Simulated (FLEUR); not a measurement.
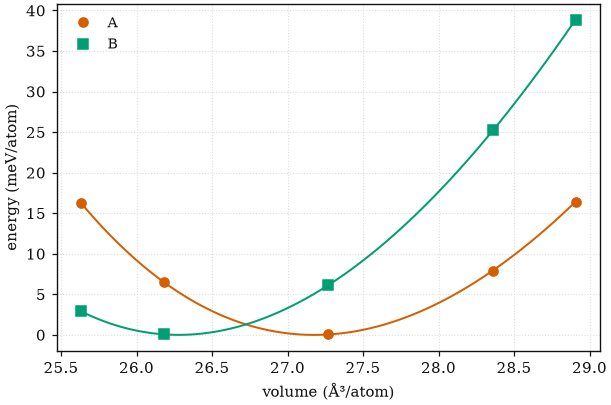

The figure compares two calculations of the energy against volume, each curve from its own zero. The first is for SnSe, space group Fm-3m (No. 225).

The cell holds 2 atoms.

Method: all-electron LAPW DFT, no spin polarisation; energies at scaled volumes of the given cell, shape and fractions fixed, counted from the fit's minimum, third-order Birch-Murnaghan fit (FLEUR MaX-R8.1 (later development tree)). Level: SCAN.

```
         setting                         value
          k mesh                         8×8×8
     occupations                   Fermi–Dirac
  smearing width                       0.05 eV
      potentials                  all electron
program settings  basis FLAPW, kmax 4.1 1/bohr
```

In the second, the level changes from SCAN to PBEsol.

**Which of A and B is the second calculation, and what did the change do?**

B. The equilibrium volume falls from 27.18 to 26.28 Å³/atom (−3.3 %) and the bulk modulus rises from 53.4 to 56.0 GPa (+4.9 %).

V0 and the bulk modulus come from third-order Birch–Murnaghan fits.
